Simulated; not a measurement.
**KCrO₂: single-point calculation**

KCrO₂ (4 atoms in the cell), computed with DFT PBE+U, scalar-relativistic, plane waves, PAW, Ueff = 3.7 eV on Cr d, spin-polarised.

The structure derives from an entry of the Crystallography Open Database. It belongs to a series of runs on one base structure; here: coarse mesh, to find the state of the open shells.

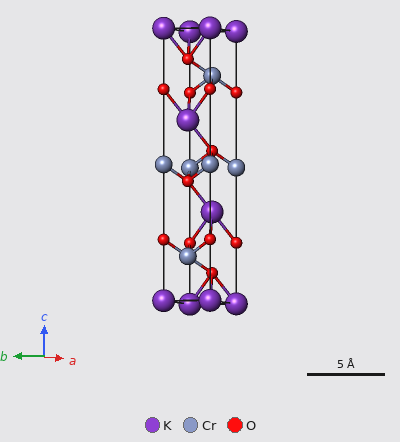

*The input geometry (ball-and-stick view of the cell 3 times as large as that of the calculation, set on its symmetry axes, seen at an oblique angle). An atom can appear more than once, as a periodic image.*

**The input**
```yaml
crystal:
  lattice:
    - [1.5221224638, 0.8787978143, 5.9640704713]
    - [-1.5221224638, 0.8787978143, 5.9640704713]
    - [0.0, -1.7575956286, 5.9640704713]
  atoms:
    - { symbol: K, position: [0.0, 0.0, 0.0] }
    - { symbol: Cr, position: [0.5, 0.5, 0.5], spin: 3.0 }
    - { symbol: O, position: [0.2241, 0.2241, 0.2241] }
    - { symbol: O, position: [0.7759, 0.7759, 0.7759] }
basis:
  ecutwfc: 420
  ecutrho_ratio: 4
kpoints:
  mp_grid: { grid: [5, 5, 5] }
hamiltonian:
  xc: pbe
  hubbard: { sites: [{ species: Cr, l: d, u_eff: 3.7 }] }
scf:
  occupations: { method: gaussian, width: 0.05 }
output:
  forces: true
  stress: true
  eigenvalues: true
  populations: true
  hubbard: { sites: [{ species: Cr, l: d }] }
magnetization:
  spin_polarized: true
```

Run as:
```bash
dft run input.yaml --threads 4 --pin off --max-ram 8192MiB --backend cpu --events-out ev --progress --plain --runs-dir out
```

**The program's output**
```
basis.fft_grid_basis auto: the FFT boxes are laid along the combinations [[1, 0, -1], [0, 1, -1], [0, 0, 1]] of the cell's own vectors, 3.044, 3.044 and 6.218 Å long. The dense box has 24×24×45 points. Along the cell's own vectors, as sized, it would have 45×45×45, 3.52 times as many. Of the 12 symmetry operations that the crystal satisfies within crystal.symmetry.tolerance (time reversal apart; of a slab, those that keep its plane) the dense box along the cell's own vectors carries 12, and the one as laid loses 8 of those. basis.fft_grid_basis: typed keeps the cell's own vectors: state it where this run's energies or levels are differenced outside the engine with another run's, or held beside a run that keeps those vectors.
K: projections on atomic orbitals take those of the free atom [Ne] 3s2 3p6 4s1, of charge +0.00 (hamiltonian.pseudopotentials.projection_atoms); the dataset's partial waves leave at most 2.3e-7 of an orbital's norm unspanned inside its sphere
Cr: projections on atomic orbitals take those of the free atom [Ne] 3s2 3p6 3d5 4s1, of charge +0.00 (hamiltonian.pseudopotentials.projection_atoms); the dataset's partial waves leave at most 7.0e-7 of an orbital's norm unspanned inside its sphere
O: projections on atomic orbitals take those of the free atom [He] 2s2 2p4, of charge +0.00 (hamiltonian.pseudopotentials.projection_atoms); the dataset's partial waves leave at most 1.9e-8 of an orbital's norm unspanned inside its sphere
Engine: dft, aarch64-unknown-linux-gnu
Pseudopotentials: kind: paw
Pseudopotential: K, paw, valence charge 9, recommended cutoff 420 eV (normal), K.paw
Pseudopotential: Cr, paw, valence charge 14, recommended cutoff 420 eV (normal), Cr.paw
Pseudopotential: O, paw, valence charge 6, recommended cutoff 420 eV (normal), O.paw
Functional definition: PBE
  parameter kappa = 0.804
  parameter beta = 0.06672455060314922
  exchange = pbe_x(kappa = kappa, mu = beta*pi^2/3)
  correlation = pbe_c(beta = beta)
Crystal: 4 atoms, lattice volume = 47.867 Å³
Basis set: ecut = 420 eV, 949 PW (Γ), FFT grids on a1−a3, a2−a3, a3, exchange–correlation on 48×48×90 points (8 copies of the dense FFT grid, shifted against one another)
Bands: 23, of which v1, the nominal top of the filled ones, is band 18 counted from 1 (17 counted from 0)
Symmetry: 12 space group operations
Space group: R-3m (ITA 166), of the structure as read, at distance tolerance 3.6e-5 Å
Magnetic group: BNS 166.97 (UNI 1327), of the structure as read, at distance tolerance 3.6e-5 Å
k-points: 19 of 125
Non-local potential: K, projectors of the file, l = 0: 3, l = 1: 2, l = 2: 2
Non-local potential: Cr, projectors of the file, l = 0: 3, l = 1: 2, l = 2: 3, l = 3: 1
Non-local potential: O, projectors of the file, l = 0: 2, l = 1: 2, l = 2: 1
PAW form: soft (Blöchl's): semilocal exchange-correlation on the pseudo side does not see the compensation charge
PAW one-centre angular grid: K, 110 points (default); XC on 64 Gauss nodes
PAW one-centre angular grid: Cr, 590 points (default); XC on 64 Gauss nodes
PAW one-centre angular grid: O, 110 points (default); XC on 64 Gauss nodes
Initial density: superposition of atomic densities (chi_scale 0.1, normalization cell, long waves kept (reshape's long-wave potential 0.20 eV rms))
Starting moments: Σ|m| = 3 μB on 1 of 4 sites
Initial wavefunctions: pseudopotential atomic-orbital guess
Functional: x = pbe(κ = 0.804, μ = 0.2195149727645171), c = pbe(β = 0.06672455060314922)
SCF iter   1: F=—  HF=-6050.618154 eV  |F-HF|=—  |Δ(HF+E_count)|=         —  Δρ=7.87e-2 (↑7.87e-2 ↓4.08e-2)  dr2=1.44e1  dr2_m=4.95e-1  M=2.466 μB ∫|m|=3.028 μB  β_m=0.30  ethr=3.10e-3  ⟨swp⟩=6.4  Hψ=4189  notcnv=0
preconditioner: auto → Kerker (q_TF=auto, 2.590 Å⁻¹)  [metal: Δε(μ)=0.004 eV  Ē_g=12.708 eV  σ=0.050 eV  W_gap=0.04  n_scr=16 (ndim 8)  ℏωp=26.8 eV  f_vac=0.000  D(μ)=7.25/eV (n_scr^D=128)]
spin=Collinear: Kerker preconditioning applied to the charge; magnetization (m = ρ↑ − ρ↓) channel mixes plain (no charge-response kernel on spin).
SCF iter   2: F=—  HF=-6050.384130 eV  |F-HF|=—  |Δ(HF+E_count)|=   2.34e-1  Δρ=3.42e-2 (↑3.42e-2 ↓2.81e-2)  dr2=3.07e0  dr2_m=1.50e-1  M=3.000 μB ∫|m|=3.371 μB  β_m=1.00  ethr=3.10e-3  ⟨swp⟩=2.6  Hψ=1977  notcnv=0  defer=37
preconditioner: auto → none  [insulator: Δε(μ)=0.873 eV  Ē_g=12.596 eV  σ=0.050 eV  W_gap=1.00  n_scr=16 (ndim 8)  ℏωp=26.8 eV  f_vac=0.000  D(μ)=0.00/eV (n_scr^D=0)  ε∞_Penn≈5.5]
SCF iter   3: F=—  HF=-6050.306180 eV  |F-HF|=—  |Δ(HF+E_count)|=   7.80e-2  Δρ=1.59e-2 (↑1.59e-2 ↓1.39e-2)  dr2=1.05e0  dr2_m=3.00e-3  M=3.000 μB ∫|m|=3.372 μB  β_m=0.30  ethr=3.10e-3  ⟨swp⟩=3.0  Hψ=2016  notcnv=0  defer=40
SCF iter   4: F=—  HF=-6050.298077 eV  |F-HF|=—  |Δ(HF+E_count)|=   8.10e-3  Δρ=6.72e-3 (↑6.43e-3 ↓6.72e-3)  dr2=1.95e-1  dr2_m=1.51e-3  M=3.000 μB ∫|m|=3.384 μB  β_m=1.00  ethr=3.01e-3  ⟨swp⟩=3.1  Hψ=1489  notcnv=0  defer=37
SCF iter   5: F=—  HF=-6050.332721 eV  |F-HF|=—  |Δ(HF+E_count)|=   3.46e-2  Δρ=4.03e-3 (↑3.66e-3 ↓4.03e-3)  dr2=2.84e-2  dr2_m=1.97e-4  M=3.000 μB ∫|m|=3.363 μB  β_m=0.30  ethr=5.57e-4  ⟨swp⟩=3.2  Hψ=1548  notcnv=0  defer=33
SCF iter   6: F=—  HF=-6050.384149 eV  |F-HF|=—  |Δ(HF+E_count)|=   5.14e-2  Δρ=2.61e-3 (↑2.61e-3 ↓1.66e-3)  dr2=5.07e-3  dr2_m=6.06e-4  M=3.000 μB ∫|m|=3.342 μB  β_m=0.30  ethr=8.11e-5  ⟨swp⟩=3.0  Hψ=1625  notcnv=0  defer=26
Mixer restart at iter 6: flushing history
spin-set hold released at iteration 6 (site moments contracting): the magnetisation degrees of freedom join the quasi-Newton model from the next iteration; the mixer history was flushed
SCF iter   7: F=—  HF=-6050.410676 eV  |F-HF|=—  |Δ(HF+E_count)|=   2.65e-2  Δρ=1.63e-3 (↑1.63e-3 ↓1.43e-3)  dr2=3.39e-4  dr2_m=8.73e-4  M=3.000 μB ∫|m|=3.323 μB  β_m=0.63  ethr=1.45e-5  ⟨swp⟩=2.2  Hψ=1376  notcnv=0  defer=19
SCF iter   8: F=—  HF=-6050.446363 eV  |F-HF|=—  |Δ(HF+E_count)|=   3.57e-2  Δρ=4.25e-3 (↑4.25e-3 ↓1.43e-3)  dr2=1.19e-2  dr2_m=1.38e-3  M=3.000 μB ∫|m|=3.261 μB  β_m=0.55  ethr=9.67e-7  ⟨swp⟩=2.6  Hψ=1796  notcnv=0  defer=19
SCF iter   9: F=—  HF=-6050.445929 eV  |F-HF|=—  |Δ(HF+E_count)|=   4.34e-4  Δρ=2.17e-3 (↑6.39e-4 ↓2.17e-3)  dr2=3.06e-3  dr2_m=4.48e-4  M=3.000 μB ∫|m|=3.252 μB  β_m=0.51  ethr=9.67e-7  ⟨swp⟩=2.9  Hψ=1990  notcnv=0  defer=19
SCF iter  10: F=—  HF=-6050.445797 eV  |F-HF|=—  |Δ(HF+E_count)|=   1.32e-4  Δρ=1.43e-3 (↑1.43e-3 ↓7.21e-4)  dr2=4.96e-4  dr2_m=4.81e-4  M=3.000 μB ∫|m|=3.239 μB  β_m=0.60  ethr=9.67e-7  ⟨swp⟩=2.1  Hψ=1677  notcnv=0  defer=19
SCF iter  11: F=—  HF=-6050.446036 eV  |F-HF|=—  |Δ(HF+E_count)|=   2.39e-4  Δρ=5.16e-4 (↑5.16e-4 ↓3.14e-4)  dr2=5.58e-5  dr2_m=7.31e-5  M=3.000 μB ∫|m|=3.227 μB  β_m=0.63  ethr=9.67e-7  ⟨swp⟩=2.3  Hψ=1316  notcnv=0  defer=19
SCF iter  12: F=—  HF=-6050.446085 eV  |F-HF|=—  |Δ(HF+E_count)|=   4.93e-5  Δρ=1.20e-4 (↑1.20e-4 ↓9.47e-5)  dr2=1.27e-6  dr2_m=4.75e-6  M=3.000 μB ∫|m|=3.221 μB  β_m=0.67  ethr=1.59e-7  ⟨swp⟩=2.0  Hψ=1264  notcnv=0  defer=19
SCF iter  13: F=—  HF=-6050.446088 eV  |F-HF|=—  |Δ(HF+E_count)|=   3.16e-6  Δρ=1.81e-5 (↑1.81e-5 ↓1.77e-5)  dr2=1.42e-8  dr2_m=1.38e-7  M=3.000 μB ∫|m|=3.219 μB  β_m=0.80  ethr=2.86e-10  ⟨swp⟩=5.9  Hψ=4220  notcnv=0
SCF iter  14: F=-6050.446088 eV  HF=-6050.446088 eV  |F-HF|=2.41e-9  |Δ(HF+E_count)|=   8.40e-8  Δρ=4.84e-6 (↑2.39e-6 ↓4.84e-6)  dr2=5.92e-9  dr2_m=4.57e-9  M=3.000 μB ∫|m|=3.219 μB  ethr=4.05e-11  ⟨swp⟩=4.0  Hψ=2560  notcnv=0
SCF 1 converged in 14 iterations: F = -6050.446088 eV  dr2 = 5.92e-9
  greatest PAW one-centre occupation: 1.000 electrons in one spin orbital (limit 2), on the Cr atom at site 1 (counted from 0), in its partial waves of l = 0
```

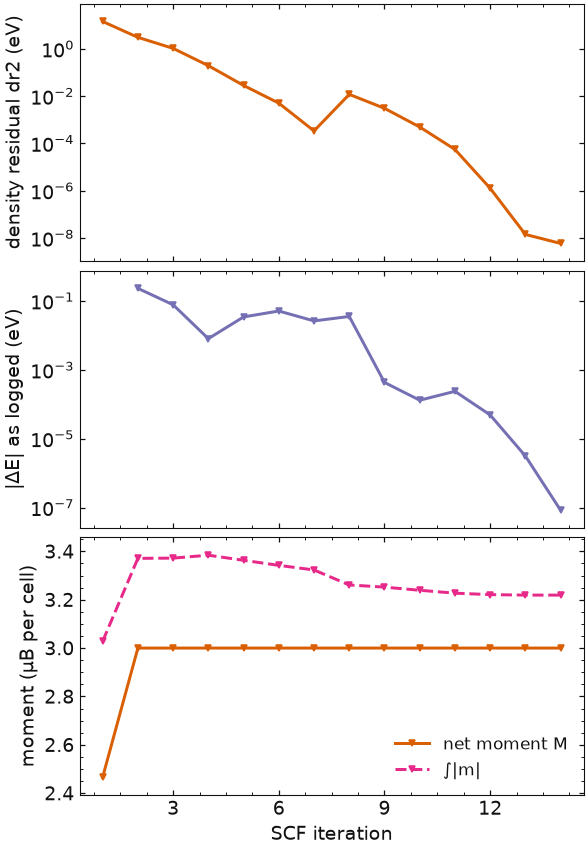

*Convergence of the self-consistent field: density residual dr2, size of the energy change and magnetic moment against the SCF iteration.*

The residual comes down, with one marked jump up, by a factor of about 40, at step 8. The net moment goes from 2.5 to 3.0 μB per cell.

```
SCF converged after 14 iterations
Magnetization: 3.0000 μB (19.0000 up, 16.0000 down)
Absolute magnetization: 3.2202 μB (∫|ρ↑−ρ↓|, with the PAW one-centre terms)
Spin contamination: 0.0358 ħ² per cell (⟨S²⟩ above its minimum at these occupations)
Per-site moments (μB) at R_I (Å): [(0.0007732833233397318, 1.0842492441738514), (2.532325924442187, 0.8398325104621992), (-0.03845555565632602, 0.8398325104621995), (-0.0384555556563258, 0.8398325104621992)]
Free energy (F): -6050.446088 eV
Harris-Foulkes:  -6050.446088 eV  (|F-HF|=2.41e-9)
Internal energy: -6050.446088 eV  (E = F + TS)
E sigma→0 (E₀):  -6050.446088 eV
Fermi energy:    11.618289 eV
--- Per-component energies (eV) ---
  E_band       = -286.438708
  E_kinetic    = 947.949492
  E_local      = -3023.506626  (includes V_loc(G=0)·N_el)
  E_nonlocal   = 189.043648
  E_hartree    = 1237.818376
  E_xc         = -423.497258
  E_vxc        = -532.809973  (∫ρ·V_xc dr)
  E_hubbard    = 1.923373  (on-site DFT+U / exact-exchange correction)
  E_vhub       = -4.162523  (the Hubbard potential's part of the band-sum identity)
  E_paw        = -2293.350697  (= ΣΔE_a)
  E_vpaw       = -338.595332  (= ΣTr[D̂ρ^β])
  E_aug_tail   = 0.005049  (compensation charges beyond the density's cutoff)
  E_ewald      = -2686.831446
  E_smearing   = -0.000000  (= −TS)
  E_closure    = 0.000000  (closes the sum)
  Σ components = -6050.446088   (vs F -6050.446088, Δ=0.00e0)
--- Forces (eV/Å), atoms counted from 1 ---
  atom   1  K     -0.00000000     0.00000000     0.00000000
  atom   2  Cr    -0.00000000     0.00000000     0.00000000
  atom   3  O      0.00000000    -0.00000000     0.09323105
  atom   4  O     -0.00000000     0.00000000    -0.09323105
  max |Σ_I F_I| component: 1.39e-17 eV/Å
--- Stress (GPa, compression-positive) ---
        7.564694       0.000000      -0.000000
        0.000000       7.564694      -0.000000
       -0.000000      -0.000000       3.175333
  P = ⅓ Tr σ = 6.1016 GPa (61.016 kbar)
--- Band table (eV; the first three rows and the last of 38) ---
  k-point 0 ↑: bands = ["-62.1706", "-33.4956", "-33.4290", "-33.4290", "-19.7992", "-7.8659", "-6.8844", "-2.6057", "-2.2518", "-2.2518", "4.4223", "5.9880", "5.9880", "8.2508", "8.2508", "8.9803", "9.1261", "9.1261", "9.7596", "13.9380", "13.9380", "14.1209", "16.3871"]
  k-point 1 ↑: bands = ["-62.1622", "-33.4877", "-33.4763", "-33.4395", "-19.6543", "-7.5550", "-6.7841", "-2.9795", "-2.6586", "-2.4112", "4.9902", "5.5638", "6.4167", "6.9786", "7.5041", "8.7185", "9.1637", "9.4734", "9.9611", "13.3126", "13.8915", "15.4493", "16.9396"]
  k-point 2 ↑: bands = ["-62.1549", "-33.5507", "-33.4741", "-33.4564", "-19.4046", "-6.9953", "-6.7023", "-3.9415", "-2.7254", "-2.6561", "4.4548", "5.9262", "6.4155", "6.7354", "7.5555", "8.0858", "9.0287", "9.0297", "9.4871", "13.4188", "13.9669", "14.8006", "17.5013"]
  k-point 18 ↓: bands = ["-59.0617", "-30.4830", "-30.4403", "-30.3649", "-19.6446", "-7.6821", "-6.6034", "-2.9418", "-2.7273", "-2.4094", "6.3436", "6.4423", "7.1369", "8.0259", "8.6303", "8.8992", "14.1359", "14.8608", "14.8979", "15.0615", "15.5526", "15.9657", "17.4969"]
Occupation matrices written to [file]
--- Löwdin populations: 4 sites ---
  site symbol       q [e]    m [muB]
     0      K      8.1653     0.0112
     1     Cr     12.7327     3.0141
     2      O      6.9374    -0.0343
     3      O      6.9374    -0.0343
  spilling = 0.006491 (of n_electrons = 35.000000)
--- Occupation matrices: 1 shell (run DFT+U table (all-electron-ortho-atomic); ε = 1.55e-3) ---
  Cr1 d_3D: site group D3d (-3m)
  Cr1 d_3D up     Tr n = 3.6512  λ = 0.341 0.341 0.990 0.990 0.990  [2× xz 0.30 Eg(1.00) | 3× z2 0.33 Eg(0.67)]
  Cr1 d_3D dn     Tr n = 0.6781  λ = 0.073 0.077 0.077 0.225 0.225  [z2 1.00 A1g(1.00) | 2× x2-y2 0.29 Eg(1.00) | 2× xz 0.29 Eg(1.00)]
  Tr n, λ and their labels are of the run-group-symmetrised matrices; stabiliser: 12 of 24 elements of G0×{1,Θ} (closed), max defect 1.4e-15 at τ = 3.3e-4
```

**File populations.tsv**
```
# site	symbol	l	j	q_up	q_dn
# orbitals = lowdin
# n_electrons = 35.000000
# spilling = 0.006491
# projection_atom_K: [Ne] 3s2 3p6 4s1
# projection_atom_Cr: [Ne] 3s2 3p6 3d5 4s1
# projection_atom_O: [He] 2s2 2p4
0	K	0_3S	-	0.978102	0.977657
0	K	0_4S	-	0.128187	0.117003
0	K	1_3P	-	2.981922	2.982397
1	Cr	0_3S	-	0.995063	0.995114
1	Cr	0_4S	-	0.231224	0.188837
1	Cr	1_3P	-	2.995828	2.996200
1	Cr	2_3D	-	3.651265	0.679127
2	O	0_2S	-	0.894346	0.894975
2	O	1_2P	-	2.557223	2.590904
3	O	0_2S	-	0.894346	0.894975
3	O	1_2P	-	2.557223	2.590904
```

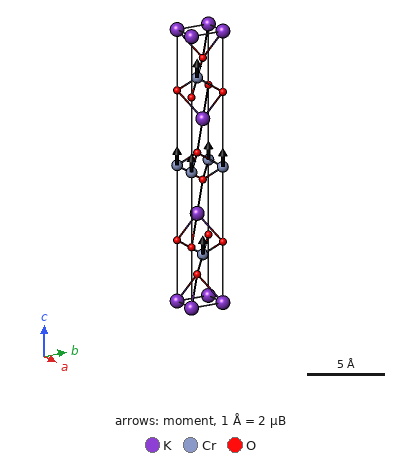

*Magnetic moments of the sites as black arrows (ball-and-stick view of the cell 3 times as large as that of the calculation, set on its symmetry axes, seen slightly off an axis); small moments hardly show. The run is collinear, so the axis drawn is arbitrary.*

Site moments: Cr2 (2.53 μB). They are counted near the atoms and needn't add up to the moment of the cell. Atoms are counted from 1 in the order of the input.

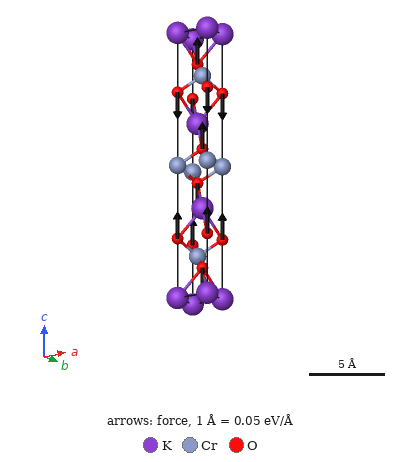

*Forces on the atoms as black arrows (ball-and-stick view of the cell 3 times as large as that of the calculation, set on its symmetry axes, seen at an oblique angle).*

The largest act on O3, O4 (0.09 eV/Å). Atoms are counted from 1 in the order of the input and aren't labelled in the picture. The geometry is not a stationary point of this energy.

**Results in brief**

```json
{"quantity": "outcome", "value": "converged"}
{"quantity": "space group (tolerance 0.01 Å)", "value": "R-3m (166)"}
{"quantity": "electrons treated", "value": "35"}
{"quantity": "free energy", "value": "−6050.4461 eV"}
{"quantity": "Fermi energy", "value": "11.618 eV"}
{"quantity": "gap on the k-point mesh", "value": "3.12 eV"}
{"quantity": "net moment of the cell", "value": "3.00 μB"}
{"quantity": "integrated absolute moment", "value": "3.22 μB"}
{"quantity": "pressure", "value": "6.10 GPa"}
{"quantity": "largest force (length of the vector)", "value": "0.093 eV/Å"}
{"quantity": "hardware", "value": "4 threads of Arm Neoverse V1, 24 GiB of memory available, shared host"}
{"quantity": "wall time", "value": "2.8 s (CPU time 8 s)"}
{"quantity": "peak memory", "value": "0.38 GiB"}
```
